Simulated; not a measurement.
System: Ru, space group P6_3/mmc (No. 194).

Input file:
```
crystal:
  lattice:
    - [2.6710887626, 0.0, 0.0]
    - [-1.3355443813, 2.3132307242, 0.0]
    - [0.0, 0.0, 4.2232267454]
  atoms:
    - { symbol: Ru, position: [0.3333333333, 0.6666666667, 0.25] }
    - { symbol: Ru, position: [0.6666666667, 0.3333333333, 0.75] }
basis:
  ecutwfc: 420
kpoints:
  mp_grid: { grid: [18, 18, 10] }
hamiltonian:
  xc: pbesol
scf:
  occupations: { method: fermi_dirac, width: 0.15 }
output:
  eigenvalues: true
phonons:
  method: dfpt
  eigenvectors: true
```

Command:
```bash
dft run input.yaml --threads 1 --pin off --max-ram 3072MiB --backend cpu --events-out ev --progress --plain --runs-dir out
```

Computed with an electronic-structure code: harmonic phonon frequencies at the zone centre with atoms at rest in the given cell, without the long-range term of polar modes, the three translations left out, imaginary frequencies are negative; plane waves with PAW datasets, Γ-centred k mesh. Level: PBEsol, no spin polarisation.

```csv
setting,value
wave cutoff,420 eV
k mesh,18×18×10
occupations,Fermi–Dirac
smearing width,0.15 eV
pressure,8 GPa
phonon method,linear response
```

Predict the zone-centre optical phonon frequencies (the three acoustic modes are left out).

No frequency is imaginary, so the structure is stable to these displacements (zone-boundary modes weren't tested here). The highest mode lies at 277.9 cm⁻¹. The optical modes lie at 206.2 (×2), 277.9 cm⁻¹.

```
frequency (cm⁻¹)
           206.2
           206.2
           277.9
```

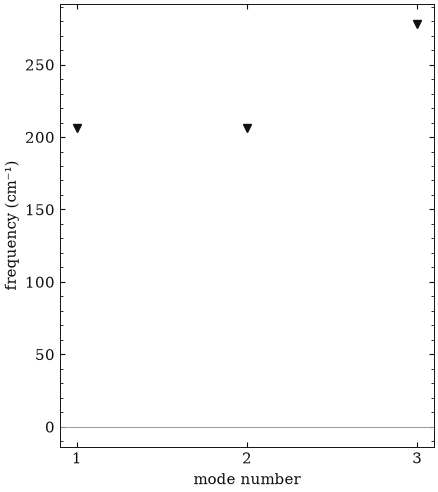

Limits of the calculation: metal sensitive to the k mesh.

The PBEsol phonon run behind this took 25 s of wall time on one thread of AMD EPYC 9R45 (Zen 5), with a peak memory of 1.1 GiB. The host was shared with other jobs. The program was a development build.
